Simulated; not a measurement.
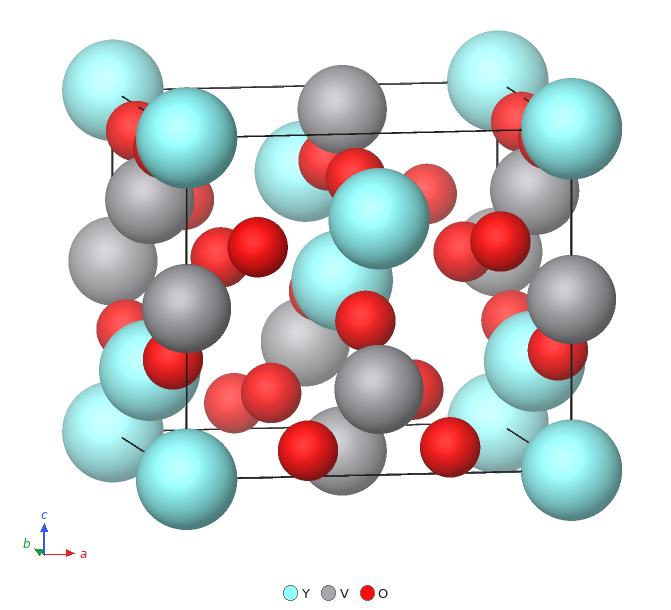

View slightly off an axis, drawn as a spheres-only model. Lines trace the edges of the conventional unit cell.

YVO4, space group I4_1/amd (No. 141), a = 7.11 Å, b = 7.11 Å, c = 6.24 Å, α = 90.00°, β = 90.00°, γ = 90.00°.

The calculation used DFT PBEsol, scalar-relativistic, plane waves, PAW, with wavefunction cutoff 420 eV, k-points about 0.50 Å⁻¹ apart, Gaussian smearing of 0.02 eV, no spin polarisation.

Is the electronic structure metallic or gapped?

An insulator at this level, with a gap of 3.49 eV on the k-mesh (the true edges may lie between mesh points, so the gap can be somewhat smaller).

The cell started as a structure listed in the Materials Project. The atoms were relaxed in a fixed cell with the program, DFT PBEsol, scalar-relativistic, plane waves, PAW.

The PBEsol relaxation behind this (24 atoms in its input) took 18 s of wall time on 8 threads of Arm Neoverse V1, with a peak memory of 1 GiB. The host was shared with other jobs. The program was a development build.
